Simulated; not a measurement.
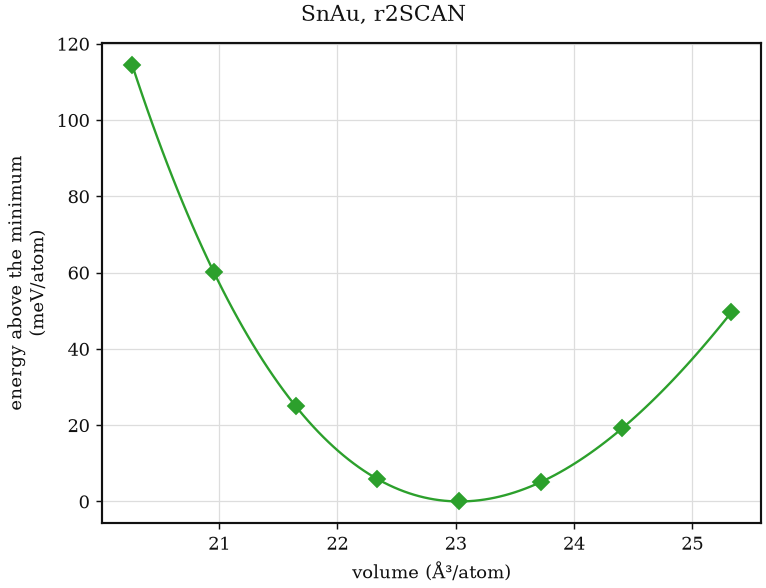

The picture above shows the energy above the minimum against volume for SnAu, space group P6_3/mmc (No. 194).

Starting cell:
```cif
data_structure
_symmetry_space_group_name_H-M 'P 1'
_symmetry_Int_Tables_number 1
_cell_length_a 4.3553
_cell_length_b 4.3553
_cell_length_c 5.6070
_cell_angle_alpha 90.000
_cell_angle_beta 90.000
_cell_angle_gamma 120.000
_cell_volume 92.11
loop_
_atom_site_label
_atom_site_type_symbol
_atom_site_fract_x
_atom_site_fract_y
_atom_site_fract_z
_atom_site_occupancy
Sn1 Sn 0.33333 0.66667 0.25000 1
Sn2 Sn 0.66667 0.33333 0.75000 1
Au1 Au 0.00000 0.00000 0.00000 1
Au2 Au 0.00000 0.00000 0.50000 1
```

How it was computed, with an electronic-structure code: third-order Birch-Murnaghan fit to density functional energies at scaled volumes of the given relaxed cell, shape and atoms relaxed at each volume (as far as symmetry leaves them free); energies count from the fitted minimum; plane waves with PAW datasets, Γ-centred k mesh. Level: r2SCAN, no spin polarisation.

- wave cutoff: 500 eV
- k mesh: 12×12×8
- occupations: Gaussian
- smearing width: 0.1 eV

This calculation gives: equilibrium volume 23.03 Å³/atom and bulk modulus 84.4 GPa.

Now the level changes from r2SCAN to PBEsol. The second calculation uses wave cutoff 420.0 eV. How do these quantities change?

The equilibrium volume falls from 23.03 to 22.59 Å³/atom (−1.9 %) and the bulk modulus rises from 84.4 to 88.7 GPa (+5.1 %).

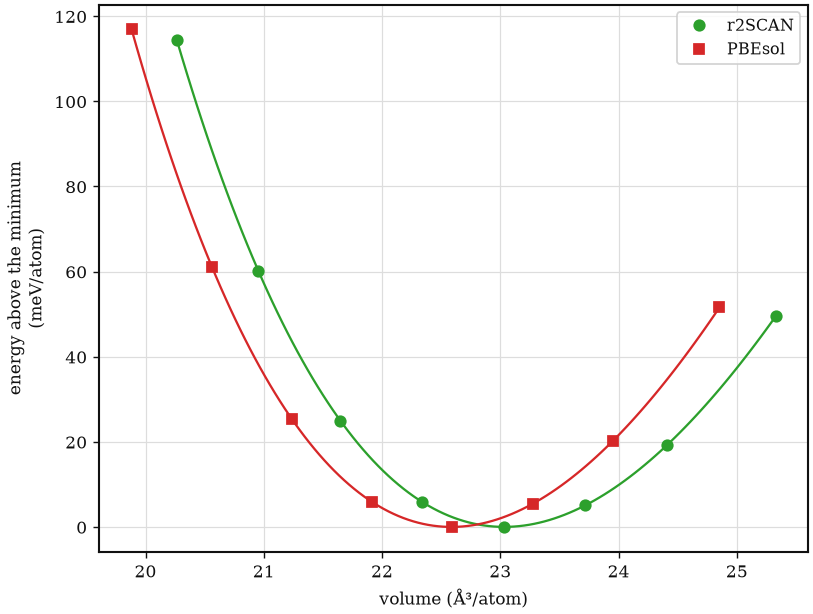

The two results together.

V0 and the bulk modulus come from third-order Birch–Murnaghan fits.

Wall-clock times with 4 atoms in the input, where recorded: PBEsol fixed-volume relaxation (7 runs), 21 to 73 s each; PBEsol cell relaxation, 25 s; r2SCAN fixed-volume relaxation (7 runs), 43 s to 2.8 min each; r2SCAN cell relaxation, 4.4 min. They ran on one thread of various AMD EPYC, Arm Neoverse and Intel Xeon processors. The times give a sense of scale, and aren't a controlled comparison. The hosts were shared with other jobs. The program was a development build.
